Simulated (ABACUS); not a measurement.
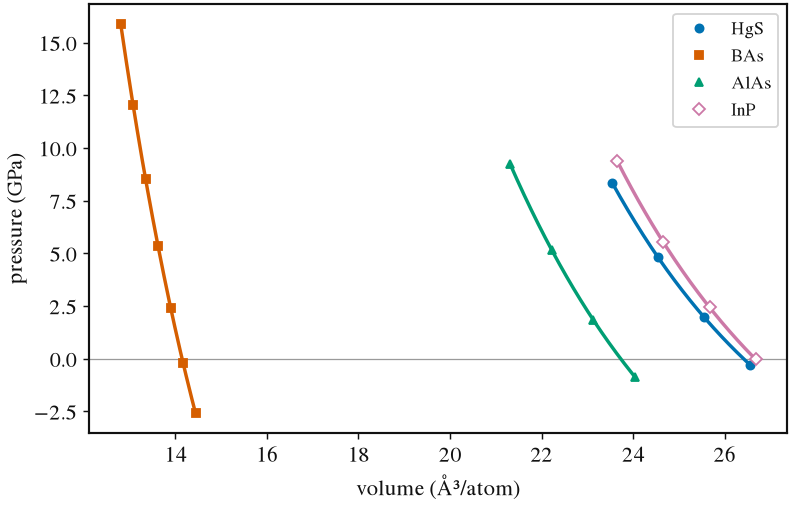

**Figure.** Pressure against volume, with one curve for each compound, for AlAs, BAs, HgS and InP (all in space group F-43m (No. 216)).

Settings that differ: HgS: density cutoff 5440 eV, wave cutoff 1360 eV, k mesh 5×5×5; BAs: density cutoff 5710 eV, wave cutoff 1430 eV, k mesh 6×6×6; AlAs: density cutoff 5710 eV, wave cutoff 1430 eV, k mesh 5×5×5; InP: density cutoff 5440 eV, wave cutoff 1360 eV, k mesh 5×5×5.

The fitted equilibrium volumes, smallest first, are BAs 14.140, AlAs 23.720, HgS 26.414, InP 26.649 Å³/atom. The fitted bulk moduli, smallest first, are HgS 54.5, InP 60.1, AlAs 65.8, BAs 132.9 GPa. For HgS, the pressure falls from 8.35 GPa at volume 23.54 Å³/atom to −0.28 GPa at 26.55 Å³/atom, and changes sign near 26.4 Å³/atom. For BAs, the pressure falls from 15.89 GPa at volume 12.81 Å³/atom to −2.59 GPa at 14.44 Å³/atom, and changes sign near 14.15 Å³/atom. For AlAs, the pressure falls from 9.24 GPa at volume 21.31 Å³/atom to −0.85 GPa at 24.04 Å³/atom, and changes sign near 23.75 Å³/atom.

Computed with ABACUS 3.10.1: DFT in plane waves or numerical atomic orbitals with pseudopotentials, spinors without magnetism; energies at scaled volumes of the given cell, shape and fractions fixed, counted from the fit's minimum, third-order Birch-Murnaghan fit. Level: PBE, spin-orbit coupling, no spin polarisation.

- occupations: Fermi–Dirac
- smearing width: 0.05 eV
- potentials: PseudoDojo NC FR 0.4 PBE stringent

Note: the fit and the printed pressures may not fully agree, or the minimum may lie near the end of the range (InP); home made orbitals.

Cost: 22 of the runs behind this (PBE equation of state with spin-orbit coupling; inputs of 2 atoms) took 15 s to 2 min of wall time each (median 21 s), on 4 MPI ranks of various Intel Xeon processors. Launch command of the longest: `OMP_NUM_THREADS=1 mpirun -np 4 abacus > log`. The hosts were shared, so the times are rough.
